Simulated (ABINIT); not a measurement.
**K2Se: single-point calculation**

- system: K2Se (Fm-3m, 3 atoms in the cell)
- method: Kohn-Sham DFT of a periodic cell, PBEsol, PseudoDojo NC SR PBEsol v0.4.1 standard, no spin polarisation (ABINIT 10.8.3)

The structure derives from an entry of the Crystallography Open Database.

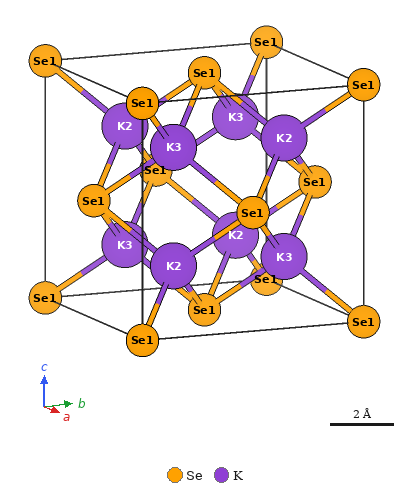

Figure 1. The structure as given in the input (ball-and-stick view of the cell 4 times as large as that of the calculation, set on its symmetry axes, seen slightly off an axis; atoms are numbered from 1 in the order of the input). Near neighbours in the crystal (not all of them lie inside the picture): Se has 8 K at 3.32 Å; K has 4 Se at 3.32 Å.

### Results in brief

- outcome: converged
- space group (tolerance 0.01 Å): Fm-3m (225)
- electrons treated: 34
- free energy: −4931.3273 eV
- Fermi energy: 2.370 eV
- gap on the k-point mesh: 2.06 eV
- pressure: −0.55 GPa
- largest force (length of the vector): under 0.001 eV/Å
- hardware: 1 thread of Arm Neoverse V1, 24 GiB of memory available, shared host
- wall time: 73 s
- peak memory: 0.14 GiB

### The input
```
# Pseudopotentials
pp_dirpath "./"
pseudos "Se.upf, K.upf"

# Structure
acell 3*1.0 Angstrom
rprim
     0.0000000000     3.8380000000     3.8380000000
     3.8380000000     0.0000000000     3.8380000000
     3.8380000000     3.8380000000     0.0000000000
ntypat 2
znucl 34 19
natom 3
typat 1 2 2
xcart
     0.0000000000     0.0000000000     0.0000000000
     5.7570000000     5.7570000000     5.7570000000
     1.9190000000     1.9190000000     1.9190000000 Angstrom

# Plane-wave basis
ecut 1061.244064 eV

# k points
kptopt 1
ngkpt 4 4 4
nshiftk 1
shiftk 0.0 0.0 0.0

# Exchange and correlation
ixc -116133

# Bands and occupations
nband 21
occopt 3
tsmear 0.00183747

# SCF cycle
nstep 100
tolvrs 1.0e-10

# Output
iomode 3
prtwf 0
prtden 0
prteig 0
prtebands 0
enunit 1
prtvol 2
```

Run as:
```bash
abinit run.abi > log 2>&1
```

### Output
```
.Version 10.8.3 of ABINIT
 Symmetries : space group Fm -3 m (#225); Bravais cF (face-center cubic)
================================================================================
 Values of the parameters that define the memory need of the present run
     intxc =       0    ionmov =       0      iscf =       7    lmnmax =       6
     lnmax =       6     mgfft =      60  mpssoang =       3    mqgrid =    3001
     natom =       3  nloc_mem =       1    nspden =       1   nspinor =       1
    nsppol =       1      nsym =      48    n1xccc =    2501    ntypat =       2
    occopt =       3   xclevel =       2
       mpw =        8901          nfft =      216000          nkpt =           8
================================================================================
================================================================================

--------------------------------------------------------------------------------
------------- Echo of variables that govern the present computation ------------
--------------------------------------------------------------------------------
 -outvars: echo values of preprocessed input variables --------
            acell      1.8897261259E+00  1.8897261259E+00  1.8897261259E+00 Bohr
              amu      7.89600000E+01  3.90983000E+01
             ecut      3.90000000E+01 Hartree
           enunit           1
              ixc     -116133
         kptrlatt        4    0    0      0    4    0      0    0    4
          kptrlen      4.10278564E+01
            natom           3
            nband          21
            ngfft          60      60      60
             nkpt           8
            nstep         100
             nsym          48
           ntypat           2
           occopt           3
           prtden           0
        prtebands           0
           prteig           0
           prtvol           2
            prtwf           0
            rprim      0.0000000000E+00  3.8380000000E+00  3.8380000000E+00
                       3.8380000000E+00  0.0000000000E+00  3.8380000000E+00
                       3.8380000000E+00  3.8380000000E+00  0.0000000000E+00
          spgroup         225
           tolvrs      1.00000000E-10
           tsmear      1.83747000E-03 Hartree
            typat      1  2  2
           xangst      0.0000000000E+00  0.0000000000E+00  0.0000000000E+00
                       5.7570000000E+00  5.7570000000E+00  5.7570000000E+00
                       1.9190000000E+00  1.9190000000E+00  1.9190000000E+00
            xcart      0.0000000000E+00  0.0000000000E+00  0.0000000000E+00
                       1.0879153307E+01  1.0879153307E+01  1.0879153307E+01
                       3.6263844356E+00  3.6263844356E+00  3.6263844356E+00
             xred      0.0000000000E+00  0.0000000000E+00  0.0000000000E+00
                       7.5000000000E-01  7.5000000000E-01  7.5000000000E-01
                       2.5000000000E-01  2.5000000000E-01  2.5000000000E-01
            znucl       34.00000   19.00000

================================================================================

 chkinp: Checking input parameters for consistency.

================================================================================
== DATASET  1 ==================================================================

--- !DatasetInfo
iteration_state: {dtset: 1, }
dimensions: {natom: 3, nkpt: 8, mband: 21, nsppol: 1, nspinor: 1, nspden: 1, mpw: 8901, }
cutoff_energies: {ecut:  39.0, pawecutdg:  -1.0, }
electrons: {nelect:   3.40000000E+01, charge:   0.00000000E+00, occopt:   3.00000000E+00, tsmear:   1.83747000E-03, }
meta: {optdriver: 0, ionmov: 0, optcell: 0, iscf: 7, paral_kgb: 0, }
...

 Real(R)+Recip(G) space primitive vectors, cartesian coordinates (Bohr,Bohr^-1):
 R(1)=  0.0000000  7.2527689  7.2527689  G(1)= -0.0689392  0.0689392  0.0689392
 R(2)=  7.2527689  0.0000000  7.2527689  G(2)=  0.0689392 -0.0689392  0.0689392
 R(3)=  7.2527689  7.2527689  0.0000000  G(3)=  0.0689392  0.0689392 -0.0689392
 Unit cell volume ucvol=  7.6302982E+02 bohr^3
 Angles (23,13,12)=  6.00000000E+01  6.00000000E+01  6.00000000E+01 degrees

 getcut: wavevector=  0.0000  0.0000  0.0000  ngfft=  60  60  60
         ecut(hartree)=     39.000   => boxcut(ratio)=   2.08082

--- Pseudopotential description ------------------------------------------------
- pspini: atom type   1  psp file is ./Se.upf
12 -116133 2 -1 1198                          pspcod,pspxc,lmax,lloc,mmax
     nproj     2     2     2

- pspini: atom type   2  psp file is ./K.upf
12 -116133 2 -1 2250                          pspcod,pspxc,lmax,lloc,mmax
     nproj     2     2     2

   1.55817612E+03                                ecore*ucvol(ha*bohr**3)
--------------------------------------------------------------------------------

================================================================================

--- !BeginCycle
iteration_state: {dtset: 1, }
solver: {iscf: 7, nstep: 100, nline: 4, wfoptalg: 0, }
tolerances: {tolvrs: 1.00E-10, }
...

     iter   Etot(hartree)      deltaE(h)  residm     vres2
 ETOT  1  -177.92504239970    -1.779E+02 1.818E+00 4.610E+02
 ETOT  2  -181.00104948201    -3.076E+00 4.467E-02 2.757E+03
 ETOT  3  -181.13505137163    -1.340E-01 2.274E-02 1.108E+03
 ETOT  4  -181.18508841333    -5.004E-02 3.985E-03 4.755E+02
 ETOT  5  -181.21566852341    -3.058E-02 2.268E-03 9.048E+01
 ETOT  6  -181.22274170618    -7.073E-03 1.088E-03 2.913E+00
 ETOT  7  -181.22262117414     1.205E-04 1.992E-03 4.391E+00
 ETOT  8  -181.22289627896    -2.751E-04 2.904E-03 5.926E-01
 ETOT  9  -181.22290574755    -9.469E-06 5.017E-03 3.828E-01
 ETOT 10  -181.22293543783    -2.969E-05 2.704E-03 2.102E-04
 ETOT 11  -181.22293549037    -5.254E-08 2.209E-03 1.147E-04
 ETOT 12  -181.22293549378    -3.405E-09 6.100E-04 1.022E-05
 ETOT 13  -181.22293549430    -5.218E-10 4.853E-04 8.439E-08
 ETOT 14  -181.22293549430    -3.979E-13 1.282E-04 3.772E-09
 ETOT 15  -181.22293549431    -9.408E-12 8.998E-05 6.139E-11

 At SCF step   15       vres2   =  6.14E-11 < tolvrs=  1.00E-10 =>converged.

 Cartesian components of stress tensor (hartree/bohr^3)
  sigma(1 1)=  1.87873573E-05  sigma(3 2)=  0.00000000E+00
  sigma(2 2)=  1.87873573E-05  sigma(3 1)=  0.00000000E+00
  sigma(3 3)=  1.87873573E-05  sigma(2 1)=  0.00000000E+00

--- !ResultsGS
iteration_state: {dtset: 1, }
comment   : Summary of ground state results
lattice_vectors:
- [  0.0000000,   7.2527689,   7.2527689, ]
- [  7.2527689,   0.0000000,   7.2527689, ]
- [  7.2527689,   7.2527689,   0.0000000, ]
lattice_lengths: [  10.25696,   10.25696,   10.25696, ]
lattice_angles: [ 60.000,  60.000,  60.000, ] # degrees, (23, 13, 12)
lattice_volume:   7.6302982E+02
convergence: {deltae: -9.408E-12, res2:  6.139E-11, residm:  8.998E-05, diffor: null, }
etotal    :  -1.81222935E+02
entropy   :   0.00000000E+00
fermie    :   8.70842320E-02
cartesian_stress_tensor: # hartree/bohr^3
- [  1.87873573E-05,   0.00000000E+00,   0.00000000E+00, ]
- [  0.00000000E+00,   1.87873573E-05,   0.00000000E+00, ]
- [  0.00000000E+00,   0.00000000E+00,   1.87873573E-05, ]
pressure_GPa:  -5.5274E-01
xred      :
- [  0.0000E+00,   0.0000E+00,   0.0000E+00, Se]
- [  7.5000E-01,   7.5000E-01,   7.5000E-01,  K]
- [  2.5000E-01,   2.5000E-01,   2.5000E-01,  K]
cartesian_forces: # hartree/bohr
- [  2.47505035E-29,  -4.81238661E-47,  -2.47505035E-29, ]
- [  2.47505035E-29,  -9.62477321E-47,  -6.18762588E-30, ]
- [ -4.95010071E-29,   1.44371598E-46,   3.09381294E-29, ]
force_length_stats: {min:   2.55122351E-29, max:   5.83739458E-29, mean:   3.96295596E-29, }
...

 Integrated electronic density in atomic spheres:
 ------------------------------------------------
 Atom  Sphere_radius  Integrated_density
    1        2.00000         13.21896845
    2        2.00000          6.92029870
    3        2.00000          6.92029870
================================================================================

 ----iterations are completed or convergence reached----

 Mean square residual over all n,k,spin=   56.147E-08; max=  89.976E-06
   0.0000  0.0000  0.0000    1  1.73499E-06 kpt; spin; max resid(k); each band:
  1.94E-18 1.99E-18 2.10E-18 3.12E-18 3.34E-18 3.79E-16 5.38E-17 2.87E-17
  3.36E-17 5.71E-17 1.44E-16 1.67E-16 1.26E-16 1.60E-15 5.48E-15 1.05E-15
  7.14E-16 2.09E-15 1.17E-12 4.36E-12 1.73E-06
   0.2500  0.0000  0.0000    1  7.89419E-09 kpt; spin; max resid(k); each band:
  2.43E-18 3.41E-18 2.35E-18 3.20E-18 2.94E-18 4.05E-16 1.00E-16 2.90E-16
  7.90E-17 7.24E-17 4.89E-16 1.54E-16 1.54E-16 2.13E-15 1.08E-14 7.09E-16
  5.82E-16 1.22E-14 9.89E-12 1.23E-11 7.89E-09
   0.5000  0.0000  0.0000    1  5.62169E-11 kpt; spin; max resid(k); each band:
  2.60E-18 3.21E-18 3.02E-18 3.38E-18 3.41E-18 4.19E-16 1.78E-16 1.07E-15
  1.84E-16 1.88E-16 2.17E-16 1.68E-16 1.68E-16 2.35E-15 4.37E-15 6.07E-16
  3.73E-16 1.17E-12 5.56E-13 4.66E-11 5.62E-11
   0.2500  0.2500  0.0000    1  4.81436E-10 kpt; spin; max resid(k); each band:
  3.60E-18 2.76E-18 2.82E-18 2.66E-18 2.23E-18 3.99E-16 2.67E-16 1.58E-16
  1.55E-16 8.24E-16 2.20E-16 6.23E-17 6.15E-17 2.11E-15 1.61E-14 1.10E-15
  1.16E-15 3.78E-14 5.10E-13 2.11E-10 4.81E-10
   0.5000  0.2500  0.0000    1  1.64301E-07 kpt; spin; max resid(k); each band:
  3.23E-18 2.69E-18 3.06E-18 2.09E-18 2.24E-18 3.72E-16 3.35E-16 1.12E-15
  2.52E-16 2.65E-16 1.63E-16 8.70E-17 8.39E-17 2.17E-15 1.24E-14 1.75E-14
  2.46E-15 3.40E-13 1.34E-11 1.54E-09 1.64E-07
  -0.2500  0.2500  0.0000    1  1.12913E-06 kpt; spin; max resid(k); each band:
  2.35E-18 2.82E-18 3.24E-18 2.07E-18 3.12E-18 3.79E-16 3.48E-16 8.12E-16
  4.58E-16 2.69E-16 2.08E-16 3.60E-17 6.70E-17 2.30E-15 1.21E-14 1.01E-14
  6.93E-16 4.80E-13 1.20E-12 1.70E-09 1.13E-06
   0.5000  0.5000  0.0000    1  8.99760E-05 kpt; spin; max resid(k); each band:
  3.41E-18 2.42E-18 2.41E-18 3.00E-18 3.06E-18 4.00E-16 3.50E-16 1.21E-15
  2.82E-16 2.76E-16 6.73E-17 3.24E-17 2.80E-17 1.34E-15 4.14E-15 7.54E-16
  4.41E-16 5.49E-14 3.22E-13 9.00E-05 1.18E-06
  -0.2500  0.5000  0.2500    1  1.30671E-07 kpt; spin; max resid(k); each band:
  2.96E-18 2.81E-18 2.84E-18 2.12E-18 2.15E-18 3.46E-16 3.47E-16 1.32E-15
  3.12E-16 1.78E-16 1.77E-16 3.57E-17 3.08E-17 1.79E-15 6.91E-15 6.45E-15
  1.67E-15 2.93E-14 3.41E-10 3.37E-10 1.31E-07
 reduced coordinates (array xred) for    3 atoms
       0.000000000000      0.000000000000      0.000000000000
       0.750000000000      0.750000000000      0.750000000000
       0.250000000000      0.250000000000      0.250000000000
 rms dE/dt=  2.3747E-28; max dE/dt=  5.3853E-28; dE/dt below (all hartree)
    1       0.000000000000      0.000000000000      0.000000000000
    2      -0.000000000000     -0.000000000000      0.000000000000
    3      -0.000000000000      0.000000000000      0.000000000000

 cartesian coordinates (angstrom) at end:
    1      0.00000000000000     0.00000000000000     0.00000000000000
    2      5.75700000000000     5.75700000000000     5.75700000000000
    3      1.91900000000000     1.91900000000000     1.91900000000000

 cartesian forces (hartree/bohr) at end:
    1      0.00000000000000    -0.00000000000000    -0.00000000000000
    2      0.00000000000000    -0.00000000000000    -0.00000000000000
    3     -0.00000000000000     0.00000000000000     0.00000000000000
 frms,max,avg= 2.4229382E-29 4.9501007E-29   0.000E+00  0.000E+00  0.000E+00 h/b

 cartesian forces (eV/Angstrom) at end:
    1      0.00000000000000    -0.00000000000000    -0.00000000000000
    2      0.00000000000000    -0.00000000000000    -0.00000000000000
    3     -0.00000000000000     0.00000000000000     0.00000000000000
 frms,max,avg= 1.2459249E-27 2.5454441E-27   0.000E+00  0.000E+00  0.000E+00 e/A
 length scales=  1.889726125908  1.889726125908  1.889726125908 bohr
              =  1.000000000000  1.000000000000  1.000000000000 angstroms
 Fermi (or HOMO) energy (eV) =   2.36968   Average Vxc (eV)=  -7.51908
 Eigenvalues (   eV  ) for nkpt=   8  k points:
 kpt#   1, nband= 21, wtk=  0.01563, kpt=  0.0000  0.0000  0.0000 (reduced coord)
 -43.67556  -43.67556  -43.67556  -43.67301  -43.67301  -27.90856  -27.85252  -11.55192
 -11.55192  -11.55192  -11.36951  -11.36951  -11.36951   -8.79125    1.10987    1.10987
   1.10987    3.30400    6.53199    6.53199    8.55271
 kpt#   2, nband= 21, wtk=  0.12500, kpt=  0.2500  0.0000  0.0000 (reduced coord)
 -43.67567  -43.67567  -43.67567  -43.67312  -43.67312  -27.90002  -27.86041  -11.54499
 -11.52815  -11.52815  -11.43576  -11.39898  -11.39898   -8.70327    0.74852    1.16139
   1.16139    4.38506    6.58350    6.58350    7.38707
 kpt#   3, nband= 21, wtk=  0.06250, kpt=  0.5000  0.0000  0.0000 (reduced coord)
 -43.67566  -43.67566  -43.67562  -43.67307  -43.67307  -27.87991  -27.87988  -11.55536
 -11.47981  -11.47080  -11.47080  -11.46205  -11.46205   -8.62165    0.57242    1.21279
   1.21279    5.69014    5.85976    6.73951    6.73951
 kpt#   4, nband= 21, wtk=  0.09375, kpt=  0.2500  0.2500  0.0000 (reduced coord)
 -43.67567  -43.67564  -43.67564  -43.67308  -43.67304  -27.89876  -27.86143  -11.57552
 -11.57552  -11.55289  -11.43648  -11.35525  -11.35525   -8.67843    0.66035    1.18065
   1.18065    4.64558    5.98915    6.96525    7.23152
 kpt#   5, nband= 21, wtk=  0.37500, kpt=  0.5000  0.2500  0.0000 (reduced coord)
 -43.67569  -43.67566  -43.67565  -43.67311  -43.67310  -27.88634  -27.87316  -11.65820
 -11.56795  -11.55932  -11.38607  -11.37703  -11.36067   -8.60159    0.64011    1.07070
   1.22916    4.99102    6.36660    6.85071    7.22720
 kpt#   6, nband= 21, wtk=  0.18750, kpt= -0.2500  0.2500  0.0000 (reduced coord)
 -43.67568  -43.67568  -43.67566  -43.67310  -43.67309  -27.88921  -27.87054  -11.63142
 -11.52665  -11.48513  -11.46128  -11.44759  -11.34226   -8.62502    0.72238    1.01633
   1.21028    5.18340    6.17414    6.74560    7.32689
 kpt#   7, nband= 21, wtk=  0.04688, kpt=  0.5000  0.5000  0.0000 (reduced coord)
 -43.67573  -43.67567  -43.67567  -43.67315  -43.67314  -27.88892  -27.87030  -11.72073
 -11.59875  -11.59875  -11.34109  -11.34109  -11.31760   -8.58051    0.47278    1.24599
   1.24599    4.53482    6.14862    7.61781    7.74278
 kpt#   8, nband= 21, wtk=  0.09375, kpt= -0.2500  0.5000  0.2500 (reduced coord)
 -43.67569  -43.67569  -43.67566  -43.67314  -43.67309  -27.87963  -27.87963  -11.70246
 -11.61815  -11.47216  -11.47216  -11.33046  -11.32829   -8.57915    0.84122    0.84122
   1.22447    4.78061    6.73707    6.73707    7.51342
 Total charge density [el/Bohr^3]
)     Maximum=    2.4371E+00  at reduced coord.    0.0000    0.0667    0.9333
)Next maximum=    2.4371E+00  at reduced coord.    0.0667    0.0000    0.9333
)     Minimum=    4.2072E-04  at reduced coord.    0.0000    0.0000    0.0000
)Next minimum=    4.2515E-04  at reduced coord.    0.5000    0.5000    0.5000
   Integrated=    3.4000E+01

--- !EnergyTerms
iteration_state     : {dtset: 1, }
comment             : Components of total free energy in Hartree
kinetic             :  9.89035435620231E+01
hartree             :  6.16389174007586E+01
xc                  : -3.66745004086834E+01
Ewald energy        : -8.80672002107476E+01
psp_core            :  2.04209073326501E+00
local_psp           : -1.75075927371062E+02
non_local_psp       : -4.39898591998439E+01
internal            : -1.81222935494290E+02
'-kT*entropy'       : -1.92781201088436E-11
total_energy        : -1.81222935494309E+02
total_energy_eV     : -4.93132729436615E+03
band_energy         : -2.56272956565975E+01
...

 Cartesian components of stress tensor (hartree/bohr^3)
  sigma(1 1)=  1.87873573E-05  sigma(3 2)=  0.00000000E+00
  sigma(2 2)=  1.87873573E-05  sigma(3 1)=  0.00000000E+00
  sigma(3 3)=  1.87873573E-05  sigma(2 1)=  0.00000000E+00

-Cartesian components of stress tensor (GPa)         [Pressure= -5.5274E-01 GPa]
- sigma(1 1)=  5.52743134E-01  sigma(3 2)=  0.00000000E+00
- sigma(2 2)=  5.52743134E-01  sigma(3 1)=  0.00000000E+00
- sigma(3 3)=  5.52743134E-01  sigma(2 1)=  0.00000000E+00

== END DATASET(S) ==============================================================
================================================================================

 -outvars: echo values of variables after computation  --------
            acell      1.8897261259E+00  1.8897261259E+00  1.8897261259E+00 Bohr
           etotal     -1.8122293549E+02
            fcart      2.4750503529E-29 -4.8123866063E-47 -2.4750503529E-29
                       2.4750503529E-29 -9.6247732126E-47 -6.1876258823E-30
                      -4.9501007058E-29  1.4437159819E-46  3.0938129411E-29
            rprim      0.0000000000E+00  3.8380000000E+00  3.8380000000E+00
                       3.8380000000E+00  0.0000000000E+00  3.8380000000E+00
                       3.8380000000E+00  3.8380000000E+00  0.0000000000E+00
           strten      1.8787357258E-05  1.8787357258E-05  1.8787357258E-05
                       0.0000000000E+00  0.0000000000E+00  0.0000000000E+00
           xangst      0.0000000000E+00  0.0000000000E+00  0.0000000000E+00
                       5.7570000000E+00  5.7570000000E+00  5.7570000000E+00
                       1.9190000000E+00  1.9190000000E+00  1.9190000000E+00
             xred      0.0000000000E+00  0.0000000000E+00  0.0000000000E+00
                       7.5000000000E-01  7.5000000000E-01  7.5000000000E-01
                       2.5000000000E-01  2.5000000000E-01  2.5000000000E-01
 Calculation completed.
```
